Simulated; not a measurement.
## NiPt: an electron-density study

Space group R-3m; the calculation finds a residual pressure of about −7 GPa at this fixed cell; spin-polarised. Net moment 1.0 μB in the 2-atom cell of the calculation; other magnetic orders weren't tried. The cell comes from a database of computed structures, not from a measurement.

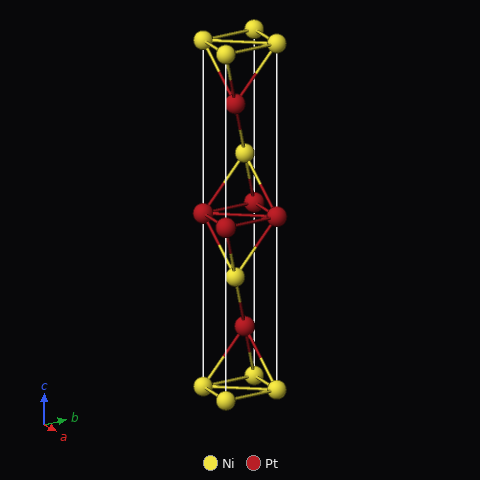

The conventional cell.

```
Ni Pt
1.0
     2.70720    0.00000    0.00000
    -1.35360    2.34450    0.00000
     0.00000    0.00000   12.68894
Ni Pt
3 3
Cartesian
  1.3536 0.7815 4.2296
  0.0000 1.5630 8.4593
  0.0000 0.0000 0.0000
  1.3536 0.7815 10.5741
  0.0000 0.0000 6.3445
  0.0000 1.5630 2.1149
```

These are results of an electronic-structure code, DFT PBEsol, scalar-relativistic, plane waves, PAW, not measurements.

Core electrons are frozen (PAW), so the maps are meaningful between the atoms, not at the nuclei.

## 1. Bonding charge

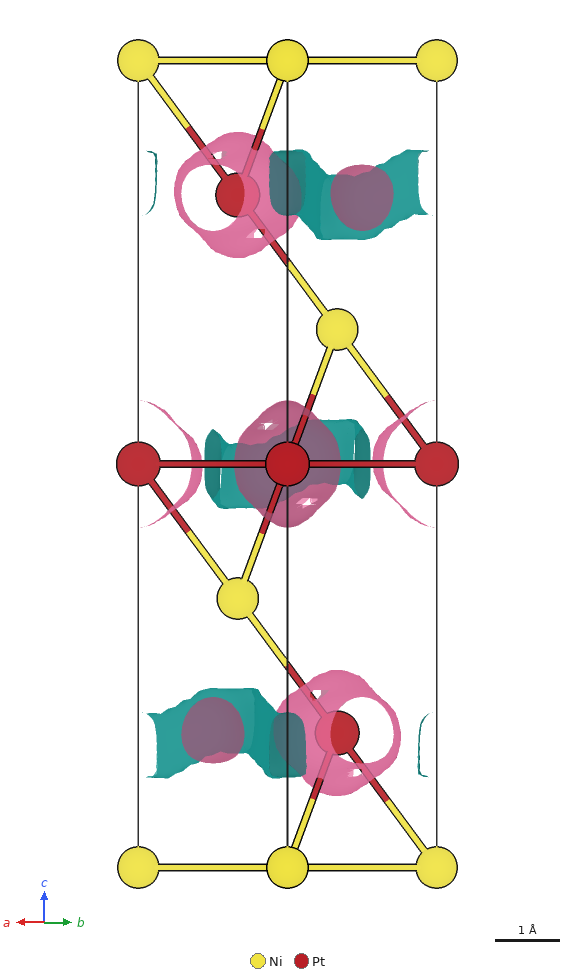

Bonding charge density, ρ(crystal) − Σ ρ(neutral atoms): teal surfaces at +0.04 and pink ones at −0.04 e/Å³, in the conventional cell seen along [110] (the regions close to the nuclei are left out). Cores are masked to 0.8 Å (Ni) and 0.9 Å (Pt).

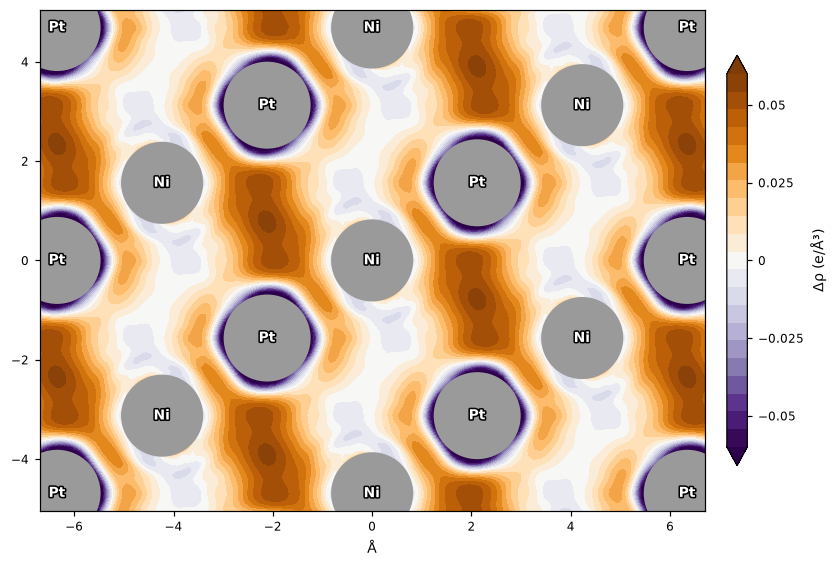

Also shown: a map on the (110) plane of the conventional cell, with grey discs over the atomic cores.

Question: What does the deformation density say about the bonding?

Answer: Ni–Pt (2.63 Å): Δρ is +0.04 e/Å³ at the midpoint.
- Ni–Ni (2.71 Å): Δρ is about zero at the midpoint (this contact isn't in the plane drawn).
- Pt–Pt (2.71 Å): Δρ is +0.06 e/Å³ at the midpoint (this contact isn't in the plane drawn).
- Over the whole cell, outside the masked cores, the largest gain, 0.06 e/Å³, lies 1.4 Å from a platinum nucleus, and the largest loss lies at the edge of the masked core of Pt.
- In all about 0.21 e an atom is rearranged against the free atoms.
- Bader charges: Ni +0.29 and Pt −0.29 e. Among metals such charges hang on how the charge between the atoms is shared out.

## 2. States by energy

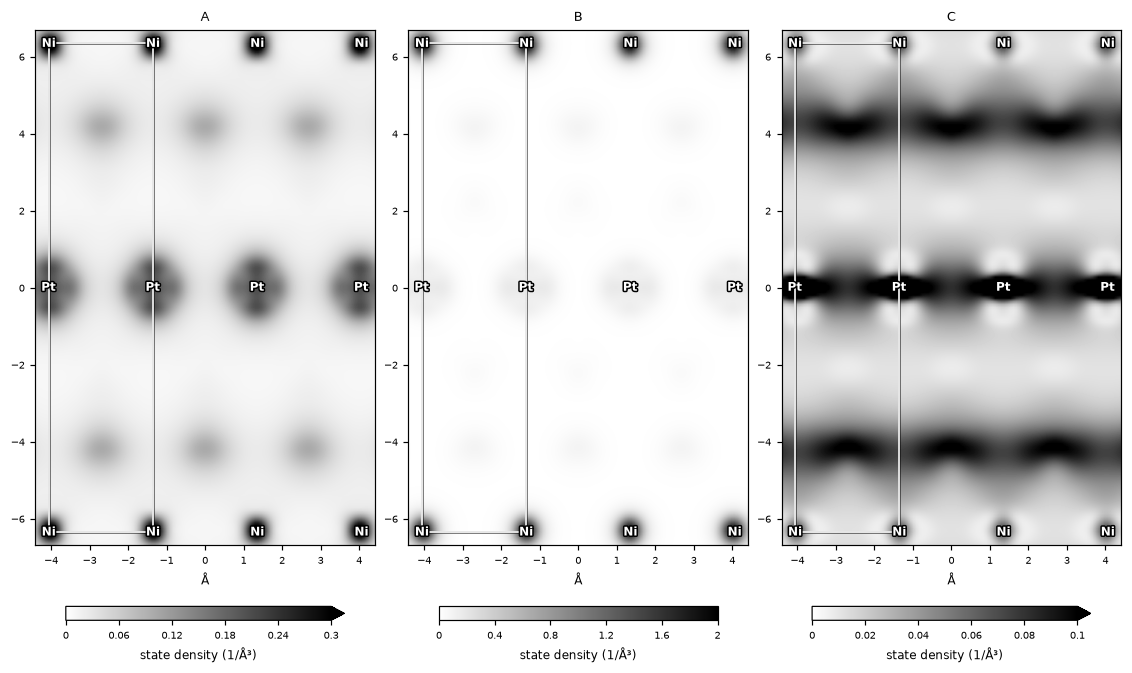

NiPt: densities of the states in three energy windows, on the (010) plane of the conventional cell.

Question: The windows, about the Fermi level, are −9.9 to −6.6 eV, −6.6 to −3.3 eV and 0.0 to +1.2 eV. Which panel shows which?

Answer: Panel A: −6.6 to −3.3 eV, the middle third of the occupied valence band, mainly Pt 5d (70 %) and Ni 3d (15 %).
Panel B: 0.0 to +1.2 eV, the empty states just over the Fermi level, mainly Ni 3d (50 %) and Pt 5d (35 %).
Panel C: −9.9 to −6.6 eV, the lower third of the occupied valence band, mainly Pt 6s (40 %), Pt 5d (35 %) and Ni 4s (15 %).
The characters are Löwdin shares on a minimal set of atomic orbitals.

## 3. Change of volume

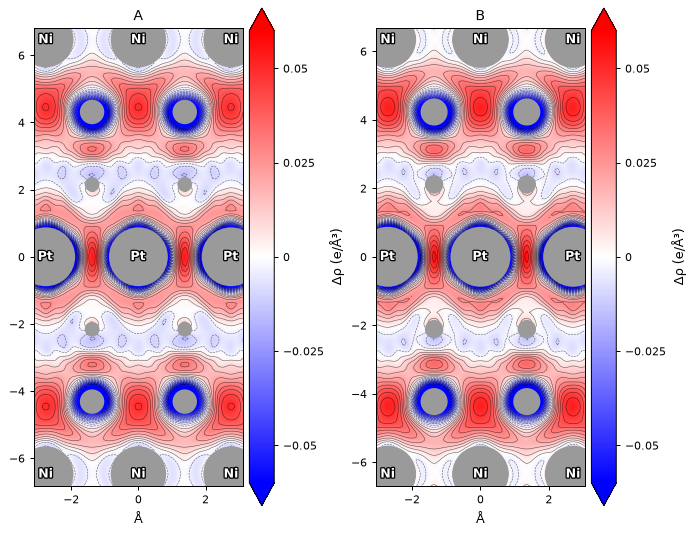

NiPt: deformation density on the (010) plane of the conventional cell at two volumes, with the same fractional coordinates and one colour scale. Grey discs cover the cores. Panel A has 106 % of the volume of panel B.

Question: How do bonds, bonding charge and pressure respond to this change of volume?

Answer: From B to A, Ni–Ni goes from 2.71 to 2.76 Å, and Δρ at its midpoint stays at about zero.
- From B to A, Pt–Pt goes from 2.71 to 2.76 Å, and Δρ at its midpoint from +0.06 to +0.05 e/Å³.
- The pressure is −7 GPa in B and −18 GPa in A.
- The rearranged charge is 0.21 e an atom in B and 0.21 e in A.
- The net moment is 1.03 μB a cell in B and 1.07 μB in A.

## 4. Moving an atom

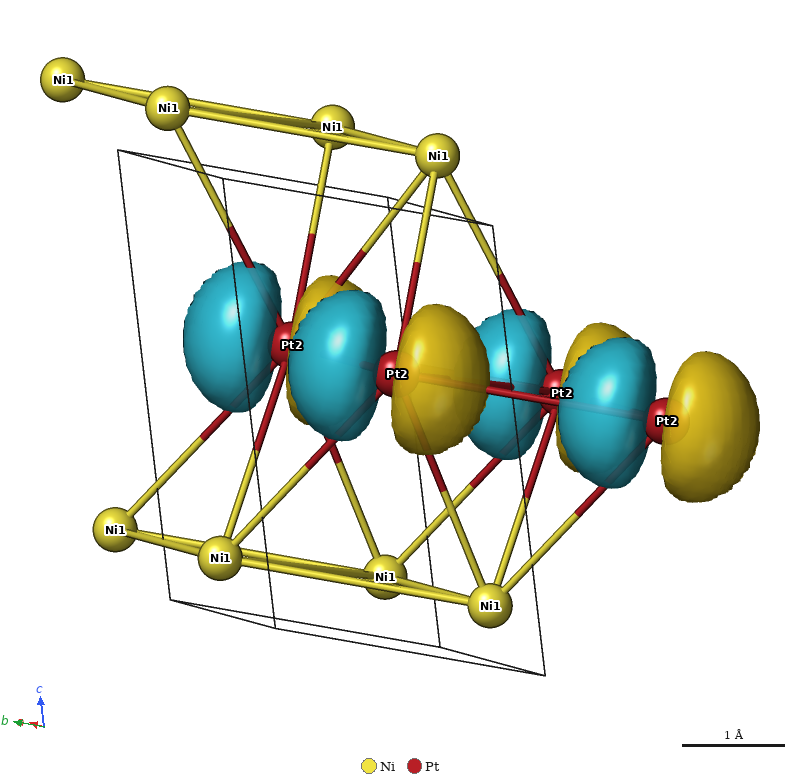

NiPt: one atom of the 2-atom cell (and its periodic copies) was moved a little. Density after less density before, yellow at +0.6 and cyan at −0.6 e/Å³, seen at an oblique angle; cell a = 2.71 Å, b = 2.71 Å, c = 4.51 Å, α = 72.53°, β = 72.53°, γ = 60.00°. The lobes lie largely inside the PAW sphere, where the density is a smoothed one.

Question: Which atom moved, and which way?

Answer: Pt2 moved towards the yellow lobe, to the right in the picture. In the run the shift was 0.15 Å along [0 −1 0] in the axes of the cell drawn.

Question: How much does the computed force on the atom change?

Answer: The force on it changes by 0.39 eV/Å along the move, against it: a stiffness of about 2.6 eV/Å² for this sublattice shift.

## 5. Putting it together

The two pressures give a mean stiffness −ΔP/Δln V of about 183 GPa over this range, with the atoms held at their fractional positions.

Run times: 94 s (base cell), 47 s (state densities), 95 s (scaled cell) and 5.1 min (moved atom), on 2 threads of Arm Neoverse N1, with other jobs on the host.
